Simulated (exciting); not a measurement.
**A series of single points on Zn**

System: Zn (1 atom in the cell).
Method: Kohn-Sham DFT of a periodic cell, PBEsol, all-electron LAPW+lo, shipped species files, no spin polarisation (exciting sodium).

The 7 runs differ only in the geometry, by an even scaling of the cell at fixed fractional positions. The structure derives from a Materials Project entry.

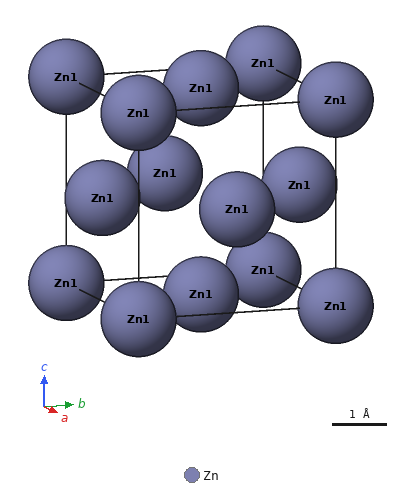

Figure 1. The structure of run 4 (spheres-only view of the cell 4 times as large as that of the calculation, set on its symmetry axes, seen slightly off an axis; atoms are numbered from 1 in the order of the input). An atom can appear more than once, as a periodic image.

## Input of run 4
```
<input>
  <title>Zn</title>
  <structure speciespath="./" tshift="false">
    <crystal scale="1">
      <basevect>0.000000000000 3.712888536238 3.712888536238</basevect>
      <basevect>3.712888536238 0.000000000000 3.712888536238</basevect>
      <basevect>3.712888536238 3.712888536238 0.000000000000</basevect>
    </crystal>
    <species speciesfile="Zn.xml" rmt="2">
      <atom coord="0.000000000000 0.000000000000 0.000000000000"/>
    </species>
  </structure>
  <groundstate do="fromscratch" ngridk="12 12 12" rgkmax="9" gmaxvr="14" lmaxapw="10" lmaxmat="10" lmaxvr="8" xctype="GGA_PBE_SOL" stype="Fermi Dirac" swidth="0.00183747" nempty="8" ValenceRelativity="iora*" epsengy="1e-05" epspot="1e-05" maxscl="60" tforce="true" outputlevel="normal"/>
</input>
```

Command:
```bash
OMP_NUM_THREADS=1 exciting_smp
```

Lattice vectors (Å) and fractional positions of run 4:
```
   0.000000    1.964776    1.964776
   1.964776    0.000000    1.964776
   1.964776    1.964776    0.000000
Zn  0.000000  0.000000  0.000000
```

Run 2 has the same physical settings and fractional positions; its lattice vectors (Å) are:
```
   0.000000    1.938222    1.938222
   1.938222    0.000000    1.938222
   1.938222    1.938222    0.000000
```

## Results, with one run withheld

```csv
run,volume per atom (Å³),"free energy per atom, from the lowest run given (meV)"
1,14.259,0.00
2,14.563,?
3,14.866,9.28
4,15.169,17.69
5,15.473,28.61
6,15.776,41.32
7,16.080,55.93
```

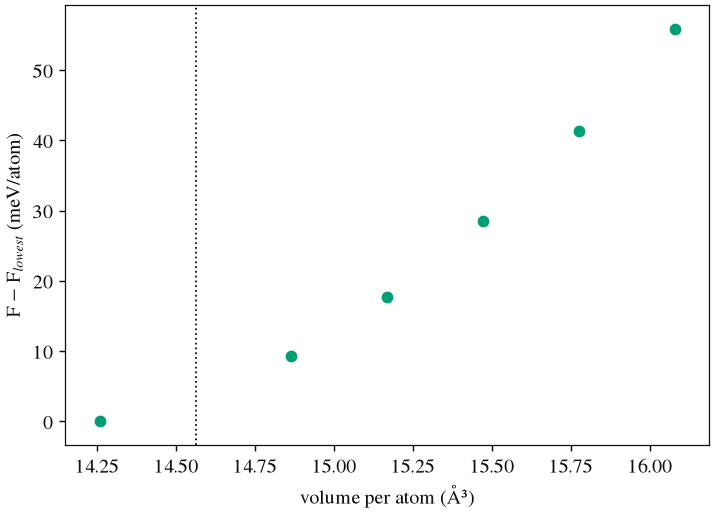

Figure 2. Free energy per atom of the runs given; the dotted line marks run 2.

What should run 2 give?

A cubic polynomial in V^(−2/3) (the Birch–Murnaghan form), fitted to the 6 runs given, misses them by at most 0.07 meV per atom. With x = V^(−2/3) − 0.16261 Å⁻², it reads F = 20.441 − 4769.3 x + 2.7056e+05 x² + 1.895e+05 x³ (meV per atom). At run 2 it gives 3.23 meV per atom, and the run itself gives 3.13. The fit has no minimum inside this range.

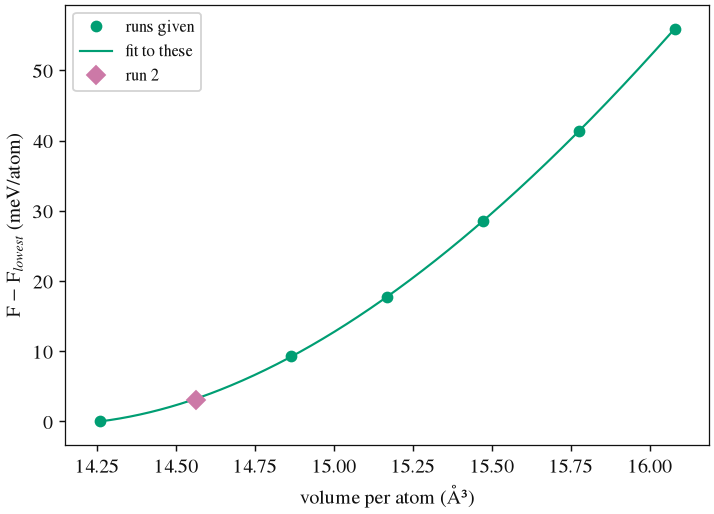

Figure 3. The fit and the withheld run.

## Some lines of the output (run 2)
```
[...]
 Fermi energy                               :         0.27632342
 DOS at Fermi energy (states/Ha/cell)       :         9.34257639
 Absolute change in total energy   (target) :  0.113486E-02  ( 0.100000E-04)
 Total energy                               :     -1794.71336460
 Fermi energy                               :         0.27632343
 DOS at Fermi energy (states/Ha/cell)       :         9.34257361
 Absolute change in total energy   (target) :  0.752837E-04  ( 0.100000E-04)
 Total energy                               :     -1794.71337116
 DOS at Fermi energy (states/Ha/cell)       :         9.34257368
 Absolute change in total energy   (target) :  0.655923E-05  ( 0.100000E-04)
 Total energy                               :     -1794.71337164
 DOS at Fermi energy (states/Ha/cell)       :         9.34257359
 Absolute change in total energy   (target) :  0.485182E-06  ( 0.100000E-04)
 Total energy                               :     -1794.71337169
```

Wall time of the runs: PBEsol equation of state (6 runs), 19 to 21 s each; PBEsol single point, 20 s. They ran on one thread of AMD EPYC 7R43 (Zen 3). The times give a sense of scale, and aren't a controlled comparison. The hosts were shared with other jobs, which can slow a run.
